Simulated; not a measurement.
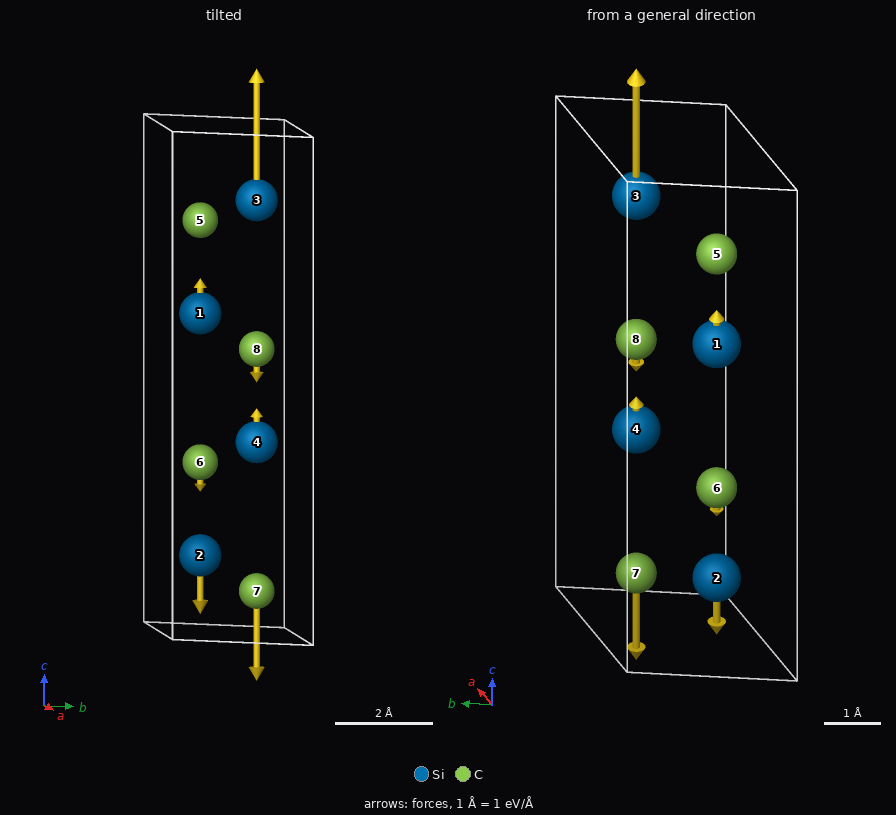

View slightly off an axis and from a general direction, drawn as a spheres-only model. One simulation cell is framed, with atoms on its boundary repeated. The arrows are the computed forces on the atoms.

System: SiC. Calculation details: DFT LDA, scalar-relativistic, plane waves, PAW; wavefunction cutoff 420 eV, 10×10×3 k-mesh, Gaussian smearing of 0.05 eV, no spin polarisation.

### Do the forces show a relaxed structure?

No. The atoms still feel forces of up to about 2.3 eV/Å, far above a usual threshold of 0.01 to 0.03 eV/Å.

### Which atom is pushed hardest?

Si3, about 2.3 eV/Å.

The model was built from a structure as deposited in the Crystallography Open Database. The cell was then strained or its atoms displaced on purpose. The program was used for an electronic-structure calculation on it.

Run time: the LDA single point behind this (8 atoms in its input) took 4.2 s (wall time) on 2 threads of Arm Neoverse V1, with a peak memory of 0.33 GiB. The host was shared, and the program was a development build.
